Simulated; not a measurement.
# AlFe: other elements on the same sites

What happens to the structure of AlFe under Al → V? Each swap replaces an element on all its sites; cell and atoms are relaxed again.

Program: an electronic-structure code. Level of theory: DFT PBEsol, scalar-relativistic, plane waves, PAW. These are calculated values, not measurements.

2 further runs of the same task are left out: 2 set aside as unsound or not needed.

## 1. The system as given

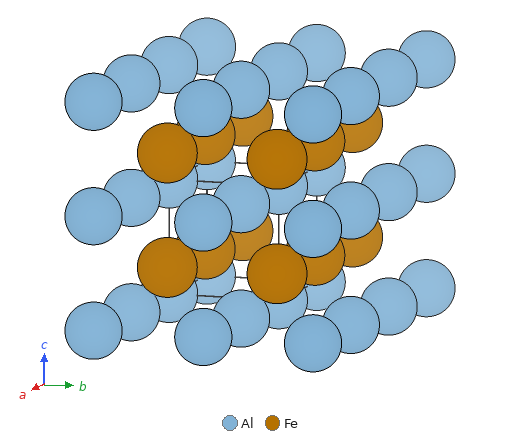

Start, viewed slightly off an axis; aluminium light blue, iron orange. 3×2×2 cells are drawn. Atoms on the faces are drawn again on the opposite ones.

Structure file:

```xyz
2
Lattice="2.8450 0.0000 0.0000 0.0000 2.8450 0.0000 0.0000 0.0000 2.8450" Properties=species:S:1:pos:R:3 pbc="T T T"
Al    0.0000    0.0000    0.0000
Fe    1.4225    1.4225    1.4225
```

It is the result of an earlier relaxation at this level (volume 11.51 Å³/atom; gap on the mesh: none (metal), site moments up to 0.7 μB).

## 2. Al → V: the starting cell

The start of VFe: fractional positions of relaxed AlFe, cell scaled by 1.084, a guess from tabulated radii. Atoms that may carry a moment start with parallel spins.

## 3. Probe: one point at the start (VFe)

File input.yaml:

```yaml
crystal:
  lattice:
    - [3.0829413047, 0.0, 0.0]
    - [0.0, 3.0829413047, 0.0]
    - [0.0, 0.0, 3.0829413047]
  atoms:
    - { symbol: V, position: [0.0, 0.0, 0.0], spin: 2.0 }
    - { symbol: Fe, position: [0.5, 0.5, 0.5], spin: 4.0 }
basis:
  ecutwfc: 420
kpoints:
  mp_grid: { grid: [6, 6, 6] }
hamiltonian:
  xc: pbesol
scf:
  occupations: { method: gaussian, width: 0.1 }
  lower_state_search: "off"
output:
  forces: true
  stress: true
  eigenvalues: true
  populations: true
magnetization:
  spin_polarized: true
```

Command:

```bash
dft run input.yaml --threads 1 --pin off --max-ram 2560MiB --backend cpu --events-out ev --progress --plain --runs-dir out
```

The program printed, cut to the lines that bear on the results:

```text
[...]
SCF converged after 21 iterations
Magnetization: 0.8936 μB (14.9468 up, 14.0532 down)
Absolute magnetization: 3.4682 μB (∫|ρ↑−ρ↓|, with the PAW one-centre terms)
Spin contamination: 0.7720 ħ² per cell (⟨S²⟩ above its minimum at these occupations)
Per-site moments (μB) at R_I (Å): [(-1.0388666431324813, 1.1013360139016983), (2.165393535935853, 1.1013360139016983)]
Free energy (F): -7333.719754 eV
[...]
E sigma→0 (E₀):  -7333.711146 eV
Entropy (-TS):   -0.017216 eV (-8.608 meV/atom)
Fermi energy:    14.662965 eV
[...]
--- Forces (eV/Å), atoms counted from 1 ---
  atom   1  V     -0.00000000    -0.00000000     0.00000000
  atom   2  Fe     0.00000000    -0.00000000     0.00000000
[...]
--- Stress (GPa, compression-positive) ---
      -28.596143       0.000000       0.000000
        0.000000     -28.596143       0.000000
        0.000000       0.000000     -28.596143
  P = ⅓ Tr σ = -28.5961 GPa (-285.961 kbar)
--- Band table (eV; the first three rows and the last of 40) ---
  k-point 0 ↑: bands = ["-73.4202", "-49.1292", "-39.5737", "-39.5737", "-39.5737", "-22.9875", "-22.9875", "-22.9875", "7.3487", "10.7906", "10.7906", "12.7117", "12.7117", "12.7117", "14.9892", "14.9892", "16.6726", "16.6726", "16.6726", "22.8982", "22.8982", "22.8982"]
[...]
--- Löwdin populations: 2 sites ---
  site symbol       q [e]    m [muB]
     0      V     12.7675    -1.2510
     1     Fe     15.8211     2.2251
  spilling = 0.014187 (of n_electrons = 29.000000)
```

It took 4.2 s on 1 thread of Arm Neoverse V1, shared host; peak memory 0.29 GiB.

By site:

```tsv
atom	moment in the atom's sphere (μB)	Löwdin electrons
V1	-1.04	12.77
Fe2	2.17	15.82
```

The Löwdin counts miss 0.41 of the 29 electrons, which the atomic orbitals do not span, so they are no charges.

The probe gives pressure -28.6 GPa, largest force 0.00 eV/Å, gap on this mesh none (metal). Stress or forces are large, so a loose relaxation on a coarse mesh comes first.

## 4. Coarse relaxation (VFe)

File input.yaml:

```yaml
crystal:
  lattice:
    - [3.0829413047, 0.0, 0.0]
    - [0.0, 3.0829413047, 0.0]
    - [0.0, 0.0, 3.0829413047]
  atoms:
    - { symbol: V, position: [0.0, 0.0, 0.0], spin: -1.14 }
    - { symbol: Fe, position: [0.5, 0.5, 0.5], spin: 2.38 }
basis:
  ecutwfc: 420
kpoints:
  mp_grid: { grid: [6, 6, 6] }
hamiltonian:
  xc: pbesol
scf:
  occupations: { method: gaussian, width: 0.1 }
output:
  forces: true
  stress: true
  eigenvalues: true
  populations: true
magnetization:
  spin_polarized: true
relax:
  adjacent_minimum: "off"
  f_tol: 0.05
  max_steps: 60
  cell: { stress_tol: 0.5 }
```

Command:

```bash
dft run input.yaml --threads 1 --pin off --max-ram 2560MiB --backend cpu --events-out ev --progress --plain --runs-dir out
```

The program printed:

```text
Warning: RAYON_NUM_THREADS=1 ignored (pool sized by the plan → 1); use --threads N
Engine: dft, aarch64-unknown-linux-gnu
Pseudopotentials: kind: paw
Pseudopotential: V, paw, valence charge 13, recommended cutoff 420 eV (normal), V.paw
Pseudopotential: Fe, paw, valence charge 16, recommended cutoff 420 eV (normal), Fe.paw
Functional definition: PBEsol
  exchange = pbesol_x
  correlation = pbesol_c
Crystal: 2 atoms, lattice volume = 29.302 Å³
Basis set: ecut = 420 eV, 587 PW (Γ), exchange–correlation on 48×48×48 points (8 copies of the dense FFT grid, shifted against one another)
Bands: 21, of which v1, the nominal top of the filled ones, is band 15 counted from 1 (14 counted from 0)
Symmetry: 48 space group operations
Space group: Pm-3m (ITA 221), of the structure as read, at distance tolerance 3.1e-5 Å
Magnetic group: BNS 221.92 (UNI 1594), of the structure as read, at distance tolerance 3.1e-5 Å
k-points: 20 of 216
Non-local potential: V, projectors of the file, l = 0: 3, l = 1: 2, l = 2: 3, l = 3: 1
Non-local potential: Fe, projectors of the file, l = 0: 3, l = 1: 2, l = 2: 3, l = 3: 1
PAW form: soft (Blöchl's): semilocal exchange-correlation on the pseudo side does not see the compensation charge
PAW frozen core: V, regenerated for the run's functional, and the local potential with it (the file was generated under x = pbe(κ = 0.804, μ = 0.2195149727645171), c = pbe(β = 0.06672455060314922))
PAW frozen core: Fe, regenerated for the run's functional, and the local potential with it (the file was generated under x = pbe(κ = 0.804, μ = 0.2195149727645171), c = pbe(β = 0.06672455060314922))
PAW one-centre angular grid: V, 590 points (default); XC on 64 Gauss nodes
PAW one-centre angular grid: Fe, 590 points (default); XC on 64 Gauss nodes
Initial density: superposition of atomic densities (chi_scale 0.1, normalization cell)
Starting moments: Σ|m| = 3.52 μB on 2 of 2 sites
Initial wavefunctions: pseudopotential atomic-orbital guess
Functional: x = pbesol(κ = 0.804, μ = 0.12345679012345678), c = pbesol(β = 0.046)
SCF iter   1: F=—  HF=-7334.559290 eV  |F-HF|=—  |Δ(HF+E_count)|=         —  Δρ=6.51e-2 (↑4.23e-2 ↓6.51e-2)  dr2=2.64e0  dr2_m=6.49e-2  M=1.094 μB ∫|m|=3.300 μB  β_m=0.30  ethr=3.10e-3  ⟨swp⟩=3.6  Hψ=3040  notcnv=0
Mixer restart at iter 1: flushing history
preconditioner: auto → none  [metal: Δε(μ)=0.009 eV  Ē_g=5.423 eV  σ=0.100 eV  W_gap=0.05  n_scr=6 (ndim 8)  ℏωp=24.7 eV  f_vac=0.000  D(μ)=3.46/eV (n_scr^D=56)  sad-step TF]
SCF iter   2: F=—  HF=-7333.536498 eV  |F-HF|=—  |Δ(HF+E_count)|=    1.02e0  Δρ=3.49e-2 (↑1.77e-2 ↓3.49e-2)  dr2=7.61e-1  dr2_m=3.76e-2  M=1.079 μB ∫|m|=3.362 μB  β_m=0.42  ethr=3.10e-3  ⟨swp⟩=2.8  Hψ=1676  notcnv=0  defer=52
SCF iter   3: F=—  HF=-7333.526641 eV  |F-HF|=—  |Δ(HF+E_count)|=   9.86e-3  Δρ=2.53e-2 (↑1.78e-2 ↓2.53e-2)  dr2=4.71e-1  dr2_m=7.56e-3  M=0.996 μB ∫|m|=3.444 μB  β_m=0.34  ethr=2.62e-3  ⟨swp⟩=2.7  Hψ=1473  notcnv=0  defer=52
SCF iter   4: F=—  HF=-7333.508195 eV  |F-HF|=—  |Δ(HF+E_count)|=   1.84e-2  Δρ=8.50e-3 (↑8.50e-3 ↓8.41e-3)  dr2=2.10e-2  dr2_m=7.91e-3  M=1.004 μB ∫|m|=3.437 μB  β_m=0.48  ethr=1.62e-3  ⟨swp⟩=2.1  Hψ=1358  notcnv=0  defer=46
SCF iter   5: F=—  HF=-7333.682041 eV  |F-HF|=—  |Δ(HF+E_count)|=         —  Δρ=4.36e-3 (↑3.01e-3 ↓4.36e-3)  dr2=5.32e-3  dr2_m=2.10e-3  M=0.932 μB ∫|m|=3.471 μB  β_m=0.48  ethr=7.24e-5  ⟨swp⟩=2.1  Hψ=1585  notcnv=0  defer=46
Mixer restart at iter 5: flushing history
SCF iter   6: F=—  HF=-7333.708573 eV  |F-HF|=—  |Δ(HF+E_count)|=   2.65e-2  Δρ=3.57e-3 (↑2.31e-3 ↓3.57e-3)  dr2=4.84e-3  dr2_m=1.05e-3  M=0.918 μB ∫|m|=3.482 μB  β_m=0.49  ethr=1.83e-5  ⟨swp⟩=2.0  Hψ=1528  notcnv=0  defer=46
SCF iter   7: F=—  HF=-7333.713152 eV  |F-HF|=—  |Δ(HF+E_count)|=   4.58e-3  Δρ=3.33e-3 (↑2.36e-3 ↓3.33e-3)  dr2=8.12e-3  dr2_m=3.36e-4  M=0.913 μB ∫|m|=3.469 μB  β_m=0.34  ethr=1.67e-5  ⟨swp⟩=2.8  Hψ=1632  notcnv=0  defer=47
SCF iter   8: F=—  HF=-7333.719191 eV  |F-HF|=—  |Δ(HF+E_count)|=   6.04e-3  Δρ=1.13e-3 (↑5.13e-4 ↓1.13e-3)  dr2=2.44e-4  dr2_m=1.52e-4  M=0.900 μB ∫|m|=3.475 μB  β_m=0.71  ethr=1.67e-5  ⟨swp⟩=2.1  Hψ=1312  notcnv=0  defer=46
SCF iter   9: F=—  HF=-7333.719754 eV  |F-HF|=—  |Δ(HF+E_count)|=   5.62e-4  Δρ=8.40e-4 (↑8.40e-4 ↓6.48e-4)  dr2=3.01e-4  dr2_m=5.68e-5  M=0.892 μB ∫|m|=3.466 μB  β_m=0.65  ethr=8.40e-7  ⟨swp⟩=2.1  Hψ=1465  notcnv=0  defer=45
SCF iter  10: F=—  HF=-7333.719745 eV  |F-HF|=—  |Δ(HF+E_count)|=   8.12e-6  Δρ=2.42e-4 (↑1.16e-4 ↓2.42e-4)  dr2=3.05e-5  dr2_m=3.20e-6  M=0.894 μB ∫|m|=3.471 μB  β_m=0.57  ethr=8.40e-7  ⟨swp⟩=2.5  Hψ=1344  notcnv=0  defer=45
SCF iter  11: F=—  HF=-7333.719752 eV  |F-HF|=—  |Δ(HF+E_count)|=   6.21e-6  Δρ=4.00e-5 (↑3.84e-5 ↓4.00e-5)  dr2=1.90e-6  dr2_m=2.96e-8  M=0.894 μB ∫|m|=3.469 μB  β_m=0.79  ethr=1.05e-7  ⟨swp⟩=2.0  Hψ=1100  notcnv=0  defer=45
SCF iter  12: F=—  HF=-7333.719754 eV  |F-HF|=—  |Δ(HF+E_count)|=   1.91e-6  Δρ=1.27e-5 (↑1.27e-5 ↓1.16e-5)  dr2=1.44e-7  dr2_m=4.10e-9  M=0.894 μB ∫|m|=3.468 μB  β_m=0.87  ethr=6.54e-9  ⟨swp⟩=2.2  Hψ=1187  notcnv=0  defer=45
SCF iter  13: F=—  HF=-7333.719754 eV  |F-HF|=—  |Δ(HF+E_count)|=   1.38e-8  Δρ=3.56e-6 (↑2.62e-6 ↓3.56e-6)  dr2=1.24e-9  dr2_m=2.19e-9  M=0.894 μB ∫|m|=3.468 μB  β_m=0.94  ethr=4.97e-10  ⟨swp⟩=2.1  Hψ=1051  notcnv=0  defer=45
SCF iter  14: F=-7333.719754 eV  HF=-7333.719754 eV  |F-HF|=7.27e-10  |Δ(HF+E_count)|=  4.01e-10  Δρ=1.65e-6 (↑2.21e-7 ↓1.65e-6)  dr2=8.38e-10  dr2_m=2.23e-10  M=0.894 μB ∫|m|=3.468 μB  ethr=4.28e-12  ⟨swp⟩=5.3  Hψ=2821  notcnv=0
SCF 1 converged in 14 iterations: F = -7333.719754 eV  dr2 = 8.38e-10
relax step   1: F+E_penalty+E_count = -7333.71975354 eV  Δ(F+E_penalty+E_count) = +0.000e0 eV  max|allowed force component| = 2.136e-29 eV/Å  Δτ_max = 0.0000 Å  P = -28.596 GPa  Ω = 29.302 Å³  (14 SCF iters, dr2 threshold 1.00e-7 eV, accepted)
[... 19 lines left out ...]
relax step   2: F+E_penalty+E_count = -7334.34473174 eV  Δ(F+E_penalty+E_count) = -6.250e-1 eV  max|allowed force component| = 7.889e-30 eV/Å  Δτ_max = 0.0000 Å  P = -17.411 GPa  Ω = 25.222 Å³  energy of the carried Pulay correction = +1.620e-3 eV  (11 SCF iters, dr2 threshold 2.00e-7 eV, accepted)
[... 15 lines left out ...]
relax step   3: F+E_penalty+E_count = -7334.41939969 eV  Δ(F+E_penalty+E_count) = -7.467e-2 eV  max|allowed force component| = 8.283e-30 eV/Å  Δτ_max = 0.0000 Å  P = +16.307 GPa  Ω = 21.540 Å³  energy of the carried Pulay correction = +3.306e-3 eV  (10 SCF iters, dr2 threshold 2.00e-7 eV, accepted)
[... 18 lines left out ...]
relax step   4: F+E_penalty+E_count = -7334.48261360 eV  Δ(F+E_penalty+E_count) = -6.321e-2 eV  max|allowed force component| = 1.735e-29 eV/Å  Δτ_max = 0.0000 Å  P = -2.526 GPa  Ω = 23.176 Å³  energy of the carried Pulay correction = +2.527e-3 eV  (12 SCF iters, dr2 threshold 2.00e-7 eV, accepted)
[... 13 lines left out ...]
relax step   5: F+E_penalty+E_count = -7334.48479991 eV  Δ(F+E_penalty+E_count) = -2.186e-3 eV  max|allowed force component| = 5.456e-30 eV/Å  Δτ_max = 0.0000 Å  P = -0.000 GPa  Ω = 22.917 Å³  energy of the carried Pulay correction = +2.647e-3 eV  (9 SCF iters, dr2 threshold 2.00e-7 eV, accepted)
[... 16 lines left out ...]
relax step   6: F+E_penalty+E_count = -7334.48234759 eV  Δ(F+E_penalty+E_count) = +2.452e-3 eV  max|allowed force component| = 9.795e-30 eV/Å  Δτ_max = 0.0000 Å  P = -0.003 GPa  Ω = 22.917 Å³  stress off target by 3.01e-3 GPa  SCF on the basis re-selected at this cell (its energy is not comparable with the rows above)  (11 SCF iters)
basis re-selected at this cell: Δ(F+E_penalty+E_count) = +2.452e-3 eV, ΔP = -0.003 GPa vs the last step (what re-selecting the basis moved, of the pressure what is left beyond the Pulay correction that the steps carried, after the strain that the cell walked since its last selection, with what the two solves' SCF thresholds leave and, on support functions, any second-order correction that the steps lacked; it is no measure of the basis error at this ecutwfc). The dense FFT grid was sized anew with the basis: this SCF ran on 20×20×20 points, the steps before it on 24×24×24, so part of this shift can come from that change (see relax.cell in the input reference). This SCF's stress stands 3.01e-3 GPa from its target on what of the cell is left free (relax.cell.stress_tol is 5.00e-1 GPa) and its largest allowed force component is 9.80e-30 eV/Å (relax.f_tol is 5.00e-2 eV/Å): within both
SCF converged after 11 iterations
Magnetization: 0.7604 μB (14.8802 up, 14.1198 down)
Absolute magnetization: 1.2855 μB (∫|ρ↑−ρ↓|, with the PAW one-centre terms)
Spin contamination: 0.1021 ħ² per cell (⟨S²⟩ above its minimum at these occupations)
Per-site moments (μB) at R_I (Å): [(-0.1775448749015874, 1.014699876805178), (1.0142695499516505, 1.014699876805178)]
Free energy (F): -7334.482348 eV
Harris-Foulkes:  -7334.482348 eV  (|F-HF|=1.05e-10)
Internal energy: -7334.468202 eV  (E = F + TS)
E sigma→0 (E₀):  -7334.475275 eV
Entropy (-TS):   -0.014146 eV (-7.073 meV/atom)
Fermi energy:    19.559437 eV
--- Per-component energies (eV) ---
  E_band       = -317.847489
  E_kinetic    = 693.270445
  E_local      = -2886.212928  (includes V_loc(G=0)·N_el)
  E_nonlocal   = 170.503008
  E_hartree    = 1257.862925
  E_xc         = -248.976294
  E_vxc        = -319.457820  (∫ρ·V_xc dr)
  E_paw        = -2419.074231  (= ΣΔE_a)
  E_vpaw       = -491.676617  (= ΣTr[D̂ρ^β])
  E_aug_tail   = 0.000887  (compensation charges beyond the density's cutoff)
  E_ewald      = -3902.170894
  E_core_change = 0.328881  (= ΣΔE_core)
  E_smearing   = -0.014146  (= −TS)
  E_closure    = -0.000000  (closes the sum)
  Σ components = -7334.482348   (vs F -7334.482348, Δ=0.00e0)
--- Forces (eV/Å), atoms counted from 1 ---
  atom   1  V     -0.00000000    -0.00000000    -0.00000000
  atom   2  Fe     0.00000000    -0.00000000     0.00000000
  max |Σ_I F_I| component: 1.83e-29 eV/Å
--- Stress (GPa, compression-positive) ---
       -0.003007      -0.000000       0.000000
       -0.000000      -0.003007      -0.000000
        0.000000      -0.000000      -0.003007
  P = ⅓ Tr σ = -0.0030 GPa (-0.030 kbar)
--- Band table (eV; the first three rows and the last of 40) ---
  k-point 0 ↑: bands = ["-67.9116", "-44.6280", "-34.0796", "-34.0796", "-34.0796", "-18.4325", "-18.4325", "-18.4325", "11.2344", "14.7319", "14.7319", "17.8179", "17.8179", "17.8179", "19.9959", "19.9959", "21.8737", "21.8737", "21.8737", "29.6753", "29.6753"]
  k-point 1 ↑: bands = ["-67.9102", "-44.6211", "-34.0943", "-34.0777", "-34.0777", "-18.5096", "-18.4286", "-18.4286", "11.8339", "15.0144", "15.0342", "17.7855", "17.7855", "17.9626", "19.6439", "20.1249", "21.1936", "21.1936", "21.6947", "27.3036", "30.9637"]
  k-point 2 ↑: bands = ["-67.9073", "-44.6074", "-34.1235", "-34.0738", "-34.0738", "-18.6616", "-18.4207", "-18.4207", "13.4138", "15.5535", "15.7742", "17.7679", "17.7679", "18.3025", "18.7380", "20.0783", "20.0783", "20.2287", "21.2857", "24.0854", "33.8974"]
  k-point 19 ↓: bands = ["-66.7127", "-44.7025", "-32.9814", "-32.9814", "-32.9814", "-18.8344", "-18.8344", "-18.8344", "16.8445", "16.8445", "16.8445", "17.1191", "17.1191", "17.1191", "20.2734", "20.2734", "21.8380", "21.8380", "29.1592", "29.1592", "29.1592"]
--- Relaxed structure (5 steps of the walk, 5 accepted, 1 SCFs on fresh bases) ---
  F+E_penalty+E_count = -7334.48234759 eV   max|allowed force component| = 9.795e-30 eV/Å   (the final SCF, on the basis selected at the relaxed cell)
  cell:  # Å, volume = 22.9165 Å³
    - [2.8404230158552712, -4.192909983093044e-34, 2.6321042573292222e-33]
    - [1.6350342757037472e-33, 2.8404230158552712, 0.0]
    - [2.1185229388259594e-33, 0.0, 2.8404230158552712]
  atoms:
    - { symbol: V, position: [5.205877964322511e-36, -5.205877964263716e-36, -2.602938982127123e-36] }
    - { symbol: Fe, position: [0.5, 0.5, 0.5] }
--- Löwdin populations: 2 sites ---
  site symbol       q [e]    m [muB]
     0      V     12.7431    -0.2300
     1     Fe     15.9078     1.0272
  spilling = 0.012037 (of n_electrons = 29.000000)
```

Wall time 15 s (1 thread of Arm Neoverse V1, shared host); peak memory 0.32 GiB.

The steps of the relaxation:

| step | E - E(step 1) (eV/cell) | largest force component (eV/Å) | pressure (GPa) | volume (Å³) |
| --- | --- | --- | --- | --- |
| 1 | 0.0000 | 0.0000 | -28.60 | 29.30 |
| 2 | -0.6250 | 0.0000 | -17.41 | 25.22 |
| 3 | -0.6996 | 0.0000 | 16.31 | 21.54 |
| 4 | -0.7629 | 0.0000 | -2.53 | 23.18 |
| 5 | -0.7650 | 0.0000 | 0.00 | 22.92 |
| 6 | -0.7626 | 0.0000 | 0.00 | 22.92 |

Step 1 is the start. Step 6 repeats the geometry before it on a plane-wave basis chosen anew for that cell, so its energy need not be comparable with the rows above.

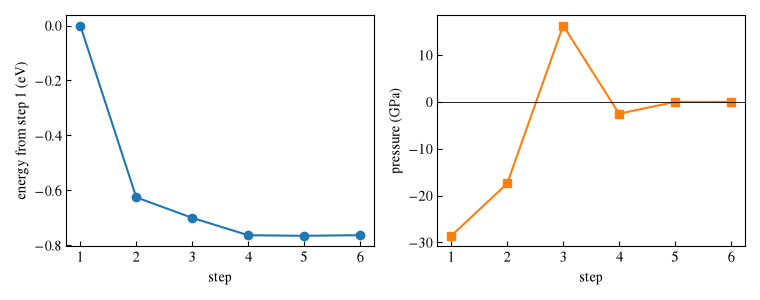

Energy and pressure along the relaxation.

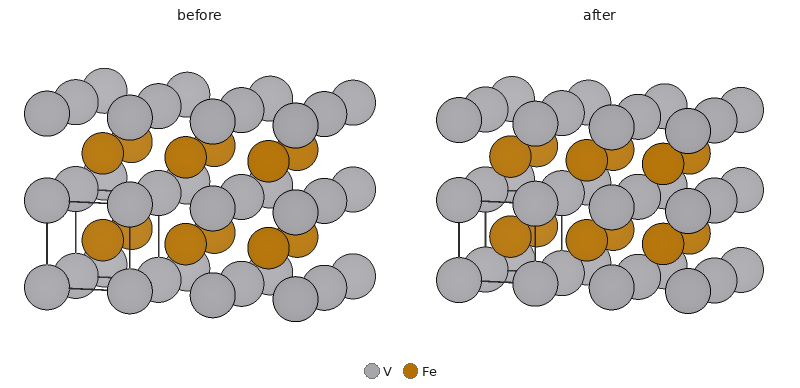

The structure before (left) and after (right) the relaxation, drawn at the same scale.

|  | before | after | change |
| --- | --- | --- | --- |
| a (Å) | 3.083 | 2.840 | -7.9 % |
| b (Å) | 3.083 | 2.840 | -7.9 % |
| c (Å) | 3.083 | 2.840 | -7.9 % |
| volume (Å³/atom) | 14.65 | 11.46 | -21.8 % |
| shortest distance (Å) | 2.670 | 2.460 | -7.9 % |
| space group (0.01 Å) | Pm-3m | Pm-3m | same |

The run keeps the 48 symmetry operations of the start, so it could not have lowered the symmetry.

By site:

```tsv
atom	moment in the atom's sphere (μB)	Löwdin electrons
V1	-0.18	12.74
Fe2	1.01	15.91
```

The Löwdin counts miss 0.35 of the 29 electrons, which the atomic orbitals do not span, so they are no charges.

(Part 1 of 2 ends here.)
